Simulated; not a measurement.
# VS4: one candidate structure, part 2 of 3

Where does VS4 go from the start given, structure listed in a database for this formula (C2/c, No. 15)?

DFT PBE, scalar-relativistic, plane waves, PAW. The steps go on from the part before.

### 3 The relaxation

Input file input.yaml:

```yaml
crystal:
  lattice:
    - [6.4665160808, -5.377895491, 0.0]
    - [6.4665160808, 5.377895491, 0.0]
    - [-2.8298128715, 0.0, 6.4150344902]
  atoms:
    - { symbol: V, position: [0.38444175, 0.88594782, 0.88499784] }
    - { symbol: V, position: [0.61555825, 0.11405218, 0.11500216] }
    - { symbol: V, position: [0.11405218, 0.61555825, 0.61500216] }
    - { symbol: V, position: [0.88594782, 0.38444175, 0.38499784] }
    - { symbol: S, position: [0.82512085, 0.6805934, 0.455667] }
    - { symbol: S, position: [0.03044396, 0.42319265, 0.74311064] }
    - { symbol: S, position: [0.17487915, 0.3194066, 0.544333] }
    - { symbol: S, position: [0.57680735, 0.96955604, 0.75688936] }
    - { symbol: S, position: [0.66758235, 0.35174937, 0.03321541] }
    - { symbol: S, position: [0.18616385, 0.87369241, 0.55279215] }
    - { symbol: S, position: [0.87369241, 0.18616385, 0.05279215] }
    - { symbol: S, position: [0.42319265, 0.03044396, 0.24311064] }
    - { symbol: S, position: [0.96955604, 0.57680735, 0.25688936] }
    - { symbol: S, position: [0.35174937, 0.66758235, 0.53321541] }
    - { symbol: S, position: [0.81383615, 0.12630759, 0.44720785] }
    - { symbol: S, position: [0.12630759, 0.81383615, 0.94720786] }
    - { symbol: S, position: [0.33241765, 0.64825063, 0.96678459] }
    - { symbol: S, position: [0.6805934, 0.82512085, 0.955667] }
    - { symbol: S, position: [0.64825063, 0.33241765, 0.46678459] }
    - { symbol: S, position: [0.3194066, 0.17487915, 0.04433301] }
basis:
  ecutwfc: 420
kpoints:
  mp_grid: { grid: [4, 4, 4] }
hamiltonian:
  xc: pbe
scf:
  occupations: { method: gaussian, width: 0.02 }
output:
  forces: true
  stress: true
  eigenvalues: true
relax:
  adjacent_minimum: "off"
  f_tol: 0.01
  max_steps: 80
  cell: { stress_tol: 0.05 }
```

The run is started by

```bash
> dft run input.yaml --threads 4 --pin off --max-ram 10240MiB --backend cpu --events-out ev --progress --plain --runs-dir out
```

The program printed:

```text
Warning: RAYON_NUM_THREADS=4 ignored (pool sized by the plan → 4); use --threads N
Engine: dft, aarch64-unknown-linux-gnu
Pseudopotentials: kind: paw
Pseudopotential: V, paw, valence charge 13, recommended cutoff 420 eV (normal), V.paw
Pseudopotential: S, paw, valence charge 6, recommended cutoff 420 eV (normal), S.paw
Functional definition: PBE
  parameter kappa = 0.804
  parameter beta = 0.06672455060314922
  exchange = pbe_x(kappa = kappa, mu = beta*pi^2/3)
  correlation = pbe_c(beta = beta)
Crystal: 20 atoms, lattice volume = 446.182 Å³
Basis set: ecut = 420 eV, 8697 PW (Γ), exchange–correlation on 120×120×96 points (8 copies of the dense FFT grid, shifted against one another)
Bands: 94, of which v1, the nominal top of the filled ones, is band 74 counted from 1 (73 counted from 0)
Symmetry: 4 space group operations
Space group: C2/c (ITA 15), of the structure as read, at distance tolerance 7.6e-5 Å
k-points: 24 of 64
Non-local potential: V, projectors of the file, l = 0: 3, l = 1: 2, l = 2: 3, l = 3: 1
Non-local potential: S, projectors of the file, l = 0: 2, l = 1: 2, l = 2: 2
PAW form: soft (Blöchl's): semilocal exchange-correlation on the pseudo side does not see the compensation charge
PAW one-centre angular grid: V, 590 points (default); XC on 64 Gauss nodes
PAW one-centre angular grid: S, 110 points (default); XC on 64 Gauss nodes
Initial density: superposition of atomic densities (neutral atoms: chi_scale 0, normalization atom), corrected by the library's trained network
Initial wavefunctions: pseudopotential atomic-orbital guess
Functional: x = pbe(κ = 0.804, μ = 0.2195149727645171), c = pbe(β = 0.06672455060314922)
SCF iter   1: F=—  HF=-26093.597913 eV  |F-HF|=—  |Δ(HF+E_count)|=         —  Δρ=7.49e-3  dr2=1.75e-1  ethr=1.77e-3  ⟨swp⟩=6.4  Hψ=9047  notcnv=0  defer=1
preconditioner: auto → Resta (q_TF=auto, 2.270 Å⁻¹)  ε∞=6.3  [insulator: Δε(μ)=0.987 eV  Ē_g=8.195 eV  σ=0.020 eV  W_gap=1.00  n_scr=84 (ndim 8)  ℏωp=18.9 eV  f_vac=0.067  D(μ)=0.00/eV (n_scr^D=0)  ε∞_Penn≈6.3]
SCF iter   2: F=—  HF=-26093.567713 eV  |F-HF|=—  |Δ(HF+E_count)|=   3.02e-2  Δρ=3.66e-3  dr2=4.73e-2  ethr=1.18e-4  ⟨swp⟩=3.0  Hψ=3692  notcnv=0  defer=306
SCF iter   3: F=—  HF=-26093.588829 eV  |F-HF|=—  |Δ(HF+E_count)|=   2.11e-2  Δρ=5.51e-3  dr2=2.08e-1  ethr=3.19e-5  ⟨swp⟩=3.6  Hψ=3967  notcnv=0  defer=306  recentre
SCF iter   4: F=—  HF=-26093.571339 eV  |F-HF|=—  |Δ(HF+E_count)|=   1.75e-2  Δρ=8.32e-4  dr2=3.16e-3  ethr=3.19e-5  ⟨swp⟩=3.2  Hψ=3224  notcnv=0  defer=306
SCF iter   5: F=—  HF=-26093.572197 eV  |F-HF|=—  |Δ(HF+E_count)|=   8.58e-4  Δρ=1.90e-4  dr2=2.77e-4  ethr=2.14e-6  ⟨swp⟩=2.5  Hψ=3700  notcnv=0  defer=306
SCF iter   6: F=—  HF=-26093.572344 eV  |F-HF|=—  |Δ(HF+E_count)|=   1.47e-4  Δρ=8.12e-5  dr2=4.50e-5  ethr=1.87e-7  ⟨swp⟩=2.0  Hψ=2967  notcnv=0  defer=303
SCF iter   7: F=—  HF=-26093.572458 eV  |F-HF|=—  |Δ(HF+E_count)|=   1.14e-4  Δρ=2.00e-5  dr2=3.07e-6  ethr=3.04e-8  ⟨swp⟩=2.0  Hψ=3236  notcnv=0  defer=303
SCF iter   8: F=—  HF=-26093.572461 eV  |F-HF|=—  |Δ(HF+E_count)|=   3.02e-6  Δρ=6.15e-6  dr2=2.50e-7  ethr=2.07e-9  ⟨swp⟩=2.0  Hψ=3137  notcnv=0  defer=303
SCF iter   9: F=-26093.572461 eV  HF=-26093.572461 eV  |F-HF|=1.24e-8  |Δ(HF+E_count)|=   3.10e-7  Δρ=2.26e-6  dr2=3.76e-8  ethr=6.76e-11  ⟨swp⟩=9.3  Hψ=9664  notcnv=0
SCF 1 converged in 9 iterations: F = -26093.572461 eV  dr2 = 3.76e-8
relax step   1: F+E_penalty+E_count = -26093.57246123 eV  Δ(F+E_penalty+E_count) = +0.000e0 eV  max|allowed force component| = 3.881e-1 eV/Å  Δτ_max = 0.0000 Å  P = +1.503 GPa  Ω = 446.182 Å³  (9 SCF iters, dr2 threshold 1.00e-7 eV, accepted)
[... from here on, the SCF cycles and remarks between the steps are left out ...]
relax step   2: F+E_penalty+E_count = -26093.71255465 eV  Δ(F+E_penalty+E_count) = -1.401e-1 eV  max|allowed force component| = 1.515e-1 eV/Å  Δτ_max = 0.0848 Å  P = +0.556 GPa  Ω = 484.422 Å³  energy of the carried Pulay correction = -3.191e-3 eV  (8 SCF iters, dr2 threshold 2.00e-6 eV, accepted)
relax step   3: F+E_penalty+E_count = -26093.73832791 eV  Δ(F+E_penalty+E_count) = -2.577e-2 eV  max|allowed force component| = 5.463e-2 eV/Å  Δτ_max = 0.0235 Å  P = +0.168 GPa  Ω = 497.082 Å³  energy of the carried Pulay correction = -4.191e-3 eV  (7 SCF iters, dr2 threshold 2.00e-6 eV, accepted)
relax step   4: F+E_penalty+E_count = -26093.74647659 eV  Δ(F+E_penalty+E_count) = -8.149e-3 eV  max|allowed force component| = 1.612e-2 eV/Å  Δτ_max = 0.0211 Å  P = -0.015 GPa  Ω = 506.668 Å³  energy of the carried Pulay correction = -4.930e-3 eV  (8 SCF iters, dr2 threshold 5.59e-7 eV, accepted)
relax step   5: F+E_penalty+E_count = -26093.73841691 eV  Δ(F+E_penalty+E_count) = +8.060e-3 eV  max|allowed force component| = 5.451e-2 eV/Å  Δτ_max = 0.0749 Å  P = +0.103 GPa  Ω = 507.673 Å³  energy of the carried Pulay correction = -5.007e-3 eV  (10 SCF iters, dr2 threshold 1.62e-8 eV, rejected (line search))
relax step   6: F+E_penalty+E_count = -26093.74889250 eV  Δ(F+E_penalty+E_count) = -2.416e-3 eV  max|allowed force component| = 1.341e-2 eV/Å  Δτ_max = 0.0309 Å  P = +0.011 GPa  Ω = 510.679 Å³  energy of the carried Pulay correction = -5.236e-3 eV  (12 SCF iters, accepted)
relax step   7: F+E_penalty+E_count = -26093.74882152 eV  Δ(F+E_penalty+E_count) = +7.098e-5 eV  max|allowed force component| = 1.878e-2 eV/Å  Δτ_max = 0.0193 Å  P = -0.009 GPa  Ω = 511.352 Å³  energy of the carried Pulay correction = -5.286e-3 eV  (8 SCF iters, dr2 threshold 1.12e-8 eV, rejected (line search))
relax step   8: F+E_penalty+E_count = -26093.74948265 eV  Δ(F+E_penalty+E_count) = -5.901e-4 eV  max|allowed force component| = 1.248e-2 eV/Å  Δτ_max = 0.0126 Å  P = +0.003 GPa  Ω = 510.506 Å³  energy of the carried Pulay correction = -5.222e-3 eV  (10 SCF iters, accepted)
relax step   9: F+E_penalty+E_count = -26093.74978488 eV  Δ(F+E_penalty+E_count) = -3.022e-4 eV  max|allowed force component| = 6.476e-3 eV/Å  Δτ_max = 0.0142 Å  P = +0.001 GPa  Ω = 510.275 Å³  energy of the carried Pulay correction = -5.205e-3 eV  (8 SCF iters, dr2 threshold 9.74e-9 eV, accepted)
relax step  10: F+E_penalty+E_count = -26093.74988731 eV  Δ(F+E_penalty+E_count) = -1.024e-4 eV  max|allowed force component| = 5.771e-3 eV/Å  Δτ_max = 0.0113 Å  P = +0.000 GPa  Ω = 510.436 Å³  energy of the carried Pulay correction = -5.217e-3 eV  (10 SCF iters, accepted)
relax step  11: F+E_penalty+E_count = -26093.74987792 eV  Δ(F+E_penalty+E_count) = +9.395e-6 eV  max|allowed force component| = 6.871e-3 eV/Å  Δτ_max = 0.0093 Å  P = -0.007 GPa  Ω = 509.948 Å³  energy of the carried Pulay correction = -5.180e-3 eV  (10 SCF iters, accepted)
relax step  12: F+E_penalty+E_count = -26093.76768403 eV  Δ(F+E_penalty+E_count) = -1.781e-2 eV  max|allowed force component| = 8.074e-3 eV/Å  Δτ_max = 0.0000 Å  P = +0.060 GPa  Ω = 509.948 Å³  stress off target by 9.08e-2 GPa  SCF on the basis re-selected at this cell (its energy is not comparable with the rows above)  (8 SCF iters)
relax step  13: F+E_penalty+E_count = -26093.77038127 eV  Δ(F+E_penalty+E_count) = -2.697e-3 eV  max|allowed force component| = 4.414e-2 eV/Å  Δτ_max = 0.0455 Å  P = +0.073 GPa  Ω = 514.926 Å³  energy of the carried Pulay correction = -4.007e-4 eV  (9 SCF iters, dr2 threshold 2.06e-8 eV, accepted)
relax step  14: F+E_penalty+E_count = -26093.75438263 eV  Δ(F+E_penalty+E_count) = +1.600e-2 eV  max|allowed force component| = 1.760e-1 eV/Å  Δτ_max = 0.1024 Å  P = +0.190 GPa  Ω = 531.334 Å³  energy of the carried Pulay correction = -2.121e-3 eV  (9 SCF iters, dr2 threshold 1.22e-7 eV, rejected (line search))
relax step  15: F+E_penalty+E_count = -26093.77402532 eV  Δ(F+E_penalty+E_count) = -3.644e-3 eV  max|allowed force component| = 5.508e-3 eV/Å  Δτ_max = 0.0278 Å  P = +0.014 GPa  Ω = 524.048 Å³  energy of the carried Pulay correction = -1.270e-3 eV  (11 SCF iters, accepted)
relax step  16: F+E_penalty+E_count = -26093.77456697 eV  Δ(F+E_penalty+E_count) = -5.417e-4 eV  max|allowed force component| = 2.920e-2 eV/Å  Δτ_max = 0.0484 Å  P = +0.055 GPa  Ω = 532.749 Å³  energy of the carried Pulay correction = -2.301e-3 eV  (12 SCF iters, accepted)
relax step  17: F+E_penalty+E_count = -26093.77446345 eV  Δ(F+E_penalty+E_count) = +1.035e-4 eV  max|allowed force component| = 1.428e-2 eV/Å  Δτ_max = 0.0086 Å  P = +0.022 GPa  Ω = 533.425 Å³  energy of the carried Pulay correction = -2.392e-3 eV  (7 SCF iters, dr2 threshold 5.33e-8 eV, rejected (line search))
relax step  18: F+E_penalty+E_count = -26093.77478344 eV  Δ(F+E_penalty+E_count) = -2.165e-4 eV  max|allowed force component| = 1.006e-2 eV/Å  Δτ_max = 0.0035 Å  P = -0.005 GPa  Ω = 532.982 Å³  energy of the carried Pulay correction = -2.333e-3 eV  (10 SCF iters, accepted)
relax step  19: F+E_penalty+E_count = -26093.77478733 eV  Δ(F+E_penalty+E_count) = -3.889e-6 eV  max|allowed force component| = 6.053e-3 eV/Å  Δτ_max = 0.0078 Å  P = -0.012 GPa  Ω = 533.945 Å³  energy of the carried Pulay correction = -2.462e-3 eV  (8 SCF iters, dr2 threshold 6.32e-9 eV, accepted)
relax step  20: F+E_penalty+E_count = -26093.77815111 eV  Δ(F+E_penalty+E_count) = -3.364e-3 eV  max|allowed force component| = 6.181e-3 eV/Å  Δτ_max = 0.0000 Å  P = -0.011 GPa  Ω = 533.945 Å³  stress off target by 2.24e-2 GPa  SCF on the basis re-selected at this cell (its energy is not comparable with the rows above)  (6 SCF iters)
basis re-selected at this cell: Δ(F+E_penalty+E_count) = -3.364e-3 eV, ΔP = +0.001 GPa vs the last step (what re-selecting the basis moved, of the pressure what is left beyond the Pulay correction that the steps carried, after the strain that the cell walked since its last selection, with what the two solves' SCF thresholds leave and, on support functions, any second-order correction that the steps lacked; it is no measure of the basis error at this ecutwfc). The dense FFT grid was sized anew with the basis: this SCF ran on 64×64×54 points, the steps before it on 60×60×54, so part of this shift can come from that change (see relax.cell in the input reference). This SCF's stress stands 2.24e-2 GPa from its target on what of the cell is left free (relax.cell.stress_tol is 5.00e-2 GPa) and its largest allowed force component is 6.18e-3 eV/Å (relax.f_tol is 1.00e-2 eV/Å): within both
SCF converged after 6 iterations
Free energy (F): -26093.778151 eV
Harris-Foulkes:  -26093.778151 eV  (|F-HF|=4.00e-11)
Internal energy: -26093.778151 eV  (E = F + TS)
E sigma→0 (E₀):  -26093.778151 eV
Fermi energy:    4.651356 eV
--- Per-component energies (eV) ---
  E_band       = -1560.486834
  E_kinetic    = 3053.317713
  E_local      = -15263.410390  (includes V_loc(G=0)·N_el)
  E_nonlocal   = 275.171383
  E_hartree    = 6649.869449
  E_xc         = -2071.679720
  E_vxc        = -2054.737790  (∫ρ·V_xc dr)
  E_paw        = -14055.335650  (= ΣΔE_a)
  E_vpaw       = -870.566426  (= ΣTr[D̂ρ^β])
  E_aug_tail   = 0.001102  (compensation charges beyond the density's cutoff)
  E_ewald      = -4681.712037
  E_smearing   = -0.000000  (= −TS)
  E_closure    = 0.000000  (closes the sum)
  Σ components = -26093.778151   (vs F -26093.778151, Δ=0.00e0)
--- Forces (eV/Å), atoms counted from 1 ---
  atom   1  V     -0.00127673    -0.00117925    -0.00113784
  atom   2  V      0.00127673     0.00117925     0.00113784
  atom   3  V      0.00127673    -0.00117925     0.00113784
  atom   4  V     -0.00127673     0.00117925    -0.00113784
  atom   5  S     -0.00081877    -0.00219380    -0.00003509
  atom   6  S      0.00003895     0.00138192    -0.00241049
  atom   7  S      0.00081877     0.00219380     0.00003509
  atom   8  S     -0.00003895     0.00138192     0.00241049
  atom   9  S     -0.00618147     0.00106813     0.00268917
  atom  10  S     -0.00127209     0.00127206    -0.00019125
  atom  11  S     -0.00127209    -0.00127206    -0.00019125
  atom  12  S      0.00003895    -0.00138192    -0.00241049
  atom  13  S     -0.00003895    -0.00138192     0.00241049
  atom  14  S     -0.00618147    -0.00106813     0.00268917
  atom  15  S      0.00127209    -0.00127206     0.00019125
  atom  16  S      0.00127209     0.00127206     0.00019125
  atom  17  S      0.00618147    -0.00106813    -0.00268917
  atom  18  S     -0.00081877     0.00219380    -0.00003509
  atom  19  S      0.00618147     0.00106813    -0.00268917
  atom  20  S      0.00081877    -0.00219380     0.00003509
  max |Σ_I F_I| component: 8.67e-19 eV/Å
--- Stress (GPa, compression-positive) ---
       -0.009752       0.000000      -0.005940
        0.000000      -0.022374       0.000000
       -0.005940       0.000000      -0.001311
  P = ⅓ Tr σ = -0.0111 GPa (-0.111 kbar)
--- Band table (eV; the first three rows and the last of 24) ---
  k-point 0: bands = ["-60.3656", "-60.3620", "-60.3434", "-60.3398", "-34.3303", "-34.3246", "-34.3227", "-34.3014", "-34.2935", "-34.2748", "-34.1942", "-34.1896", "-34.1671", "-34.1623", "-34.1290", "-34.0777", "-12.3668", "-11.9323", "-11.8190", "-11.7333", "-11.6247", "-11.4161", "-11.3799", "-11.3054", "-7.4163", "-7.3268", "-7.3093", "-7.0932", "-7.0844", "-6.9695", "-6.7968", "-6.6162", "-2.5649", "-2.1888", "-1.8263", "-1.7094", "-1.5863", "-1.4520", "-1.3049", "-1.2383", "-1.2237", "-1.2202", "-1.1830", "-1.1508", "-0.7859", "-0.6350", "-0.5710", "-0.4617", "-0.4083", "-0.2487", "-0.0632", "0.1369", "0.3732", "0.6367", "0.6481", "0.6793", "0.7371", "1.3208", "1.3295", "1.7827", "1.8417", "1.9686", "2.0998", "2.1782", "2.1853", "2.2099", "2.3051", "2.4580", "2.5463", "2.6478", "3.0781", "3.2833", "3.4960", "4.1448", "5.1579", "5.3956", "5.4080", "5.4721", "5.6274", "5.6412", "5.6476", "5.7076", "5.7420", "5.8573", "5.9199", "6.0189", "6.0954", "6.1382", "6.1512", "6.1749", "6.2222", "6.2772", "6.4265", "6.6843"]
[... 3 lines left out ...]
--- Relaxed structure (18 steps of the walk, 14 accepted, 2 SCFs on fresh bases) ---
  F+E_penalty+E_count = -26093.77815111 eV   max|allowed force component| = 6.181e-3 eV/Å   (the final SCF, on the basis selected at the relaxed cell)
  cell:  # Å, volume = 533.9452 Å³
    - [6.988755220466806, -5.712273127383696, -0.5309164413876657]
    - [6.988755220466806, 5.712273127383696, -0.5309164413876657]
    - [-3.5850396831747893, 0.0, 6.959754902706711]
  atoms:
    - { symbol: V, position: [0.3843322836513938, 0.8843000635906009, 0.8843484170770728] }
    - { symbol: V, position: [0.6156677163486065, 0.11569993640939953, 0.11565158292292763] }
    - { symbol: V, position: [0.11569993640939949, 0.6156677163486065, 0.6156515829229275] }
    - { symbol: V, position: [0.8843000635906008, 0.3843322836513937, 0.38434841707707257] }
    - { symbol: S, position: [0.8326566107840573, 0.669274214525677, 0.4651974914659743] }
    - { symbol: S, position: [0.04769060618988219, 0.43983720926479697, 0.7297126207551626] }
    - { symbol: S, position: [0.16734338921594288, 0.330725785474323, 0.534802508534026] }
    - { symbol: S, position: [0.5601627907352034, 0.9523093938101179, 0.7702873792448377] }
    - { symbol: S, position: [0.6565782052692757, 0.3334270335652314, 0.04279156187047298] }
    - { symbol: S, position: [0.17743588957697537, 0.8541498771241978, 0.5635798333085582] }
    - { symbol: S, position: [0.8541498771241978, 0.17743588957697543, 0.06357983330855821] }
    - { symbol: S, position: [0.43983720926479686, 0.047690606189882086, 0.22971262075516247] }
    - { symbol: S, position: [0.9523093938101179, 0.5601627907352034, 0.27028737924483764] }
    - { symbol: S, position: [0.3334270335652313, 0.6565782052692757, 0.5427915618704731] }
    - { symbol: S, position: [0.8225641104230248, 0.1458501228758024, 0.43642016669144207] }
    - { symbol: S, position: [0.1458501228758024, 0.8225641104230248, 0.9364201666914422] }
    - { symbol: S, position: [0.34342179473072454, 0.666572966434769, 0.9572084381295275] }
    - { symbol: S, position: [0.6692742145256771, 0.8326566107840574, 0.9651974914659743] }
    - { symbol: S, position: [0.6665729664347689, 0.34342179473072443, 0.45720843812952705] }
    - { symbol: S, position: [0.33072578547432296, 0.16734338921594286, 0.03480250853402574] }
```

Run time: 18 min. Hardware: 4 threads of Arm Neoverse N1, shared host; peak memory 2 GiB.

Relaxation path:

| step | energy from step 1 (eV/cell) | largest force component (eV/Å) | pressure (GPa) | volume (Å³) |
| --- | --- | --- | --- | --- |
| 1 | 0.0000 | 0.3881 | 1.50 | 446.18 |
| 2 | -0.1401 | 0.1515 | 0.56 | 484.42 |
| 3 | -0.1659 | 0.0546 | 0.17 | 497.08 |
| 4 | -0.1740 | 0.0161 | -0.02 | 506.67 |
| 5 | -0.1660 | 0.0545 | 0.10 | 507.67 |
| 6 | -0.1764 | 0.0134 | 0.01 | 510.68 |
| 7 | -0.1764 | 0.0188 | -0.01 | 511.35 |
| 8 | -0.1770 | 0.0125 | 0.00 | 510.51 |
| 9 | -0.1773 | 0.0065 | 0.00 | 510.27 |
| 10 | -0.1774 | 0.0058 | 0.00 | 510.44 |
| 11 | -0.1774 | 0.0069 | -0.01 | 509.95 |
| 12 | -0.1952 | 0.0081 | 0.06 | 509.95 |
| 13 | -0.1979 | 0.0441 | 0.07 | 514.93 |
| 14 | -0.1819 | 0.1760 | 0.19 | 531.33 |
| 15 | -0.2016 | 0.0055 | 0.01 | 524.05 |
| 16 | -0.2021 | 0.0292 | 0.05 | 532.75 |
| 17 | -0.2020 | 0.0143 | 0.02 | 533.43 |
| 18 | -0.2023 | 0.0101 | -0.01 | 532.98 |
| 19 | -0.2023 | 0.0061 | -0.01 | 533.95 |
| 20 | -0.2057 | 0.0062 | -0.01 | 533.95 |

Step 1 is the start. Steps 12, 20 each repeat the geometry before them on a plane-wave basis chosen anew, so the energy can jump there without any move. Steps 5, 7, 14, 17 were tried and not accepted.

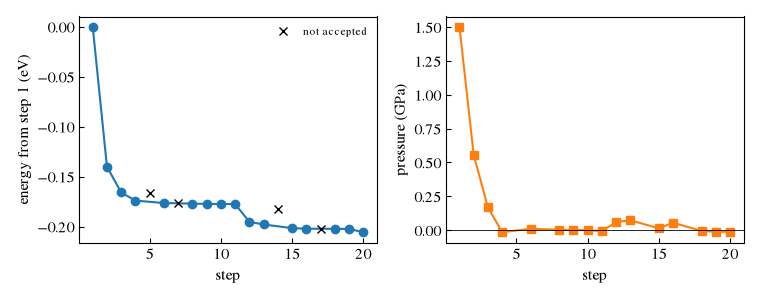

Energy and pressure along the relaxation.

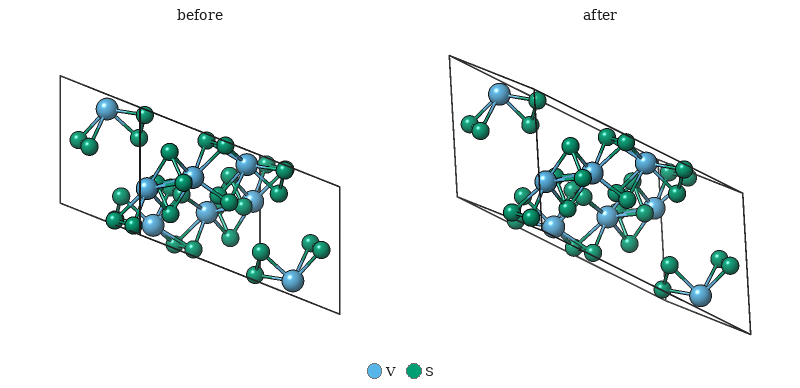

The structure before (left) and after (right) the relaxation, drawn at the same scale.

Lengths and angles in the start's conventional setting:

|  | before | after | change |
| --- | --- | --- | --- |
| a (Å) | 12.933 | 14.018 | +8.4 % |
| b (Å) | 10.756 | 11.425 | +6.2 % |
| c (Å) | 7.011 | 7.829 | +11.7 % |
| β (°) | 113.80 | 121.60 | +6.8 % |
| volume (Å³/atom) | 22.31 | 26.70 | +19.7 % |
| shortest distance (Å) | 2.014 | 2.035 | +1.1 % |
| space group (0.01 Å) | C2/c | C2/c | same |

The end holds layers, chains or molecules that no bond joins, and this functional has no dispersion term, so the space between them comes out too large.

The run keeps the 4 symmetry operations of the start, so it could not have lowered the symmetry.

[end of part 2 of 3]
